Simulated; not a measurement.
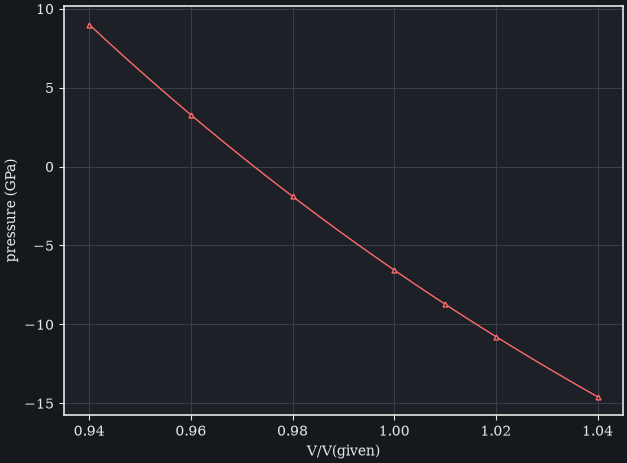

Plotted: pressure against V/V(given).

Calculation: periodic Kohn-Sham DFT of a crystal at fixed atoms, scaled to the stated factor times the given cell; pressure positive in compression, energy less spherical unpolarised free atoms. Level: PBEsol.

**For which of these solids was it computed?**
A. Al, Fm-3m (No. 225), 16.6 Å³/atom
B. Li, Im-3m (No. 229), 21.4 Å³/atom
C. HfC, Fm-3m (No. 225), 12.6 Å³/atom

C, HfC: pressure from −14.6 GPa to 9.0 GPa. The others give: Al, pressure from −5.729 GPa to 3.069 GPa; Li, pressure from −1.212 GPa to −0.078 GPa.

For Al, limits of the calculation: PAW files made with PBE.

For HfC, limits of the calculation: PAW files made with PBE; no spin-orbit coupling on heavy atoms.

For Li, limits of the calculation: PAW files made with PBE; the volumes run don't bracket the minimum of the energy, so any equilibrium value is extrapolated.

Run times: 21 timed runs behind this needed 1 to 92 s of wall time each (median 1.2 s), on one thread of Arm Neoverse V2. The hosts were shared, so the times are rough. The program was a development build.
